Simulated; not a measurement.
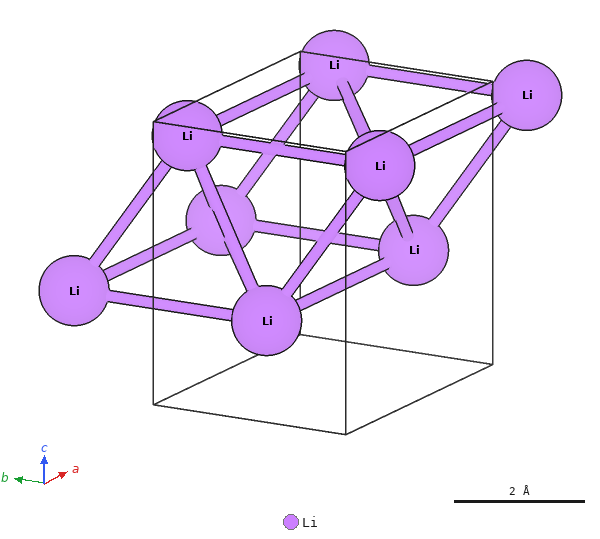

Reference structure: a symmetric starting cell of Li. A ball-and-stick model of the cell of the calculation, repeated 2 × 2 × 1 with one cell outlined, seen from a free direction.

Method: DFT PBE, scalar-relativistic, plane waves, PAW. Set-up: plane-wave cutoff 420 eV; k-point mesh 15 × 15 × 8; occupations gaussian; smearing width 0.1 eV; no spin polarisation.

Now this is done to it. The cell is strained by −8.1 % along c and +0.9 % across it (volume −6.6 %), the atoms keeping their fractional coordinates. No relaxation follows. The starting cell wasn't computed here and needn't be at equilibrium, so the pressure needn't be due to the change alone.

Input file:
```yaml
crystal:
  lattice:
    - [3.1377878801, 0.0, 0.0]
    - [-1.5688939401, 2.7174040159, 0.0]
    - [0.0, 0.0, 4.67848073]
  atoms:
    - { symbol: Li, position: [0.3333333333, 0.6666666667, 0.25] }
    - { symbol: Li, position: [0.6666666667, 0.3333333333, 0.75] }
basis:
  ecutwfc: 420
kpoints:
  mp_grid: { grid: [15, 15, 8] }
hamiltonian:
  xc: pbe
scf:
  occupations: { method: gaussian, width: 0.1 }
output:
  forces: true
  stress: true
  eigenvalues: true
  populations: true
```

Command:
```bash
dft run input.yaml --threads 1 --pin off --max-ram 1331MiB --backend cpu --events-out ev --progress --plain --runs-dir out
```

Q: What does the calculation give for the changed structure?

A: Some distances before and after: Li–Li 3.114 → 2.959 to 3.138 Å. The space group stays P6_3/mmc (No. 194). The pressure is 0.2 GPa (not all of it need come from the change, since the unchanged cell can be under pressure at this level too). The principal stresses (compression positive) are 1.2 GPa along c and −0.3 GPa across it. All forces vanish by symmetry.

Drawn alike, the variant:

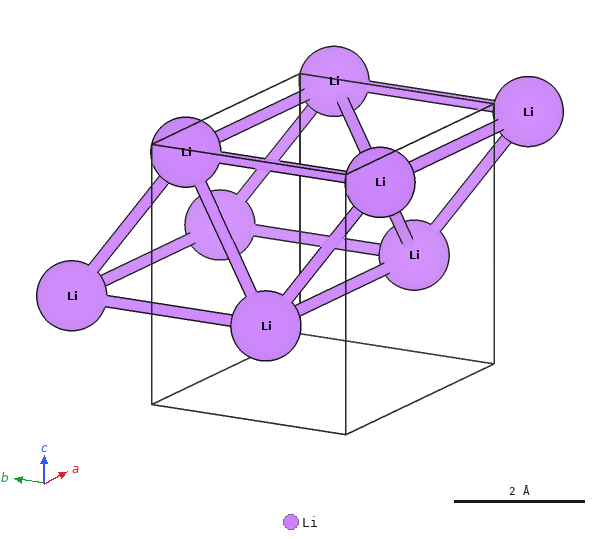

The PBE single point behind this (2 atoms in its input) took 6.8 s of wall time on one thread (processor not recorded). The program was a development build.
